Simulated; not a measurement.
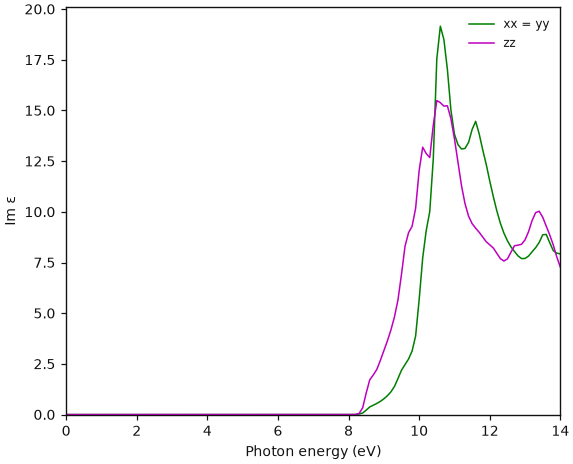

Imaginary part of the dielectric function from interband transitions, 18×18×10 mesh, 0.1 eV broadening.

Structure: BN, space group P6_3mc, 4 atoms in the cell; a = 2.55 Å, b = 2.55 Å, c = 4.22 Å, α = 90.00°, β = 90.00°, γ = 120.00°.

Method: DFT PBE, scalar-relativistic, plane waves, PAW, no spin polarisation, 12×12×6 k mesh, 420 eV cutoff, Gaussian smearing of 0.01 eV.

**Where does absorption set in?**

The smallest direct gap is 8.23 eV; Im ε reaches a twentieth of its peak at about 8.7 eV.

**Does it absorb visible light at this level?**

It doesn't absorb visible light: direct transitions start above 3.2 eV, in the ultraviolet.

**What does the number of distinct curves say about the crystal?**

Two diagonal components agree and the third differs: the response is uniaxial.

**Where are the main peaks of Im ε?**

The most prominent peaks of Im ε (xx = yy) lie at 10.6 eV (19). For zz they lie at 10.5 eV (15) and 13.4 eV (10).

Independent particles: no excitons or local fields.

The PBE single point behind this (4 atoms in its input) took 49 s of wall time on one thread of AMD EPYC 7R43 (Zen 3), with a peak memory of 0.93 GiB. The host was shared with other jobs. The program was a development build.
